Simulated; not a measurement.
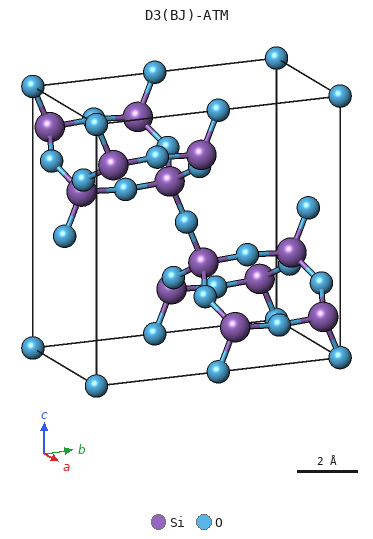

Solid SiO$_{2}$ (set up in Imma), relaxed (cell and atoms) with several dispersion corrections. The picture shows the result with D3(BJ)-ATM. The picture is a ball-and-stick view of the conventional cell (2 times the calculation's cell), seen slightly off an axis. Lengths and directions refer to the drawn axes.

Computed with an electronic-structure code: PBEsol, built-in PAW. Set-up: plane-wave cutoff 420 eV; k-point mesh 6 × 6 × 6; occupations fermi-dirac; smearing width 0.05 eV; no spin polarisation; cell and atoms relaxed; force threshold 0.01 eV/Å.

| dispersion correction | volume (Å³/atom) | a (Å) | b (Å) | c (Å) |
| --- | --- | --- | --- | --- |
| D3(BJ)-ATM | 17.699 | 5.261 | 8.905 | 9.067 |
| D3(BJ) | 17.287 | 5.265 | 8.672 | 9.087 |
| none | 18.734 | 5.264 | 9.578 | 8.918 |
| D4 | ? | ? | ? | ? |

Question: One row is withheld. What does the calculation give there?

Answer: With D4 the volume falls between D3(BJ)-ATM (17.699) and none (18.734). The calculation gives 18.316 Å³/atom (a = 5.264 Å, b = 9.264 Å, c = 9.015 Å). In order of volume: D3(BJ) < D3(BJ)-ATM < D4 < none; the spread is 8.4 %.

Whether another phase lies lower wasn't checked.

Run times: 4 timed runs behind this (inputs of 12 atoms) needed 55 s to 3.4 min of wall time each, on 4 threads of Arm Neoverse V2. Among them: PBEsol cell relaxation, 55 s; PBEsol+D4 cell relaxation, 2.2 min; PBEsol+D3(BJ) cell relaxation, 3.4 min. The times give a sense of scale, and aren't a controlled comparison. The hosts were shared, and the program was a development build.
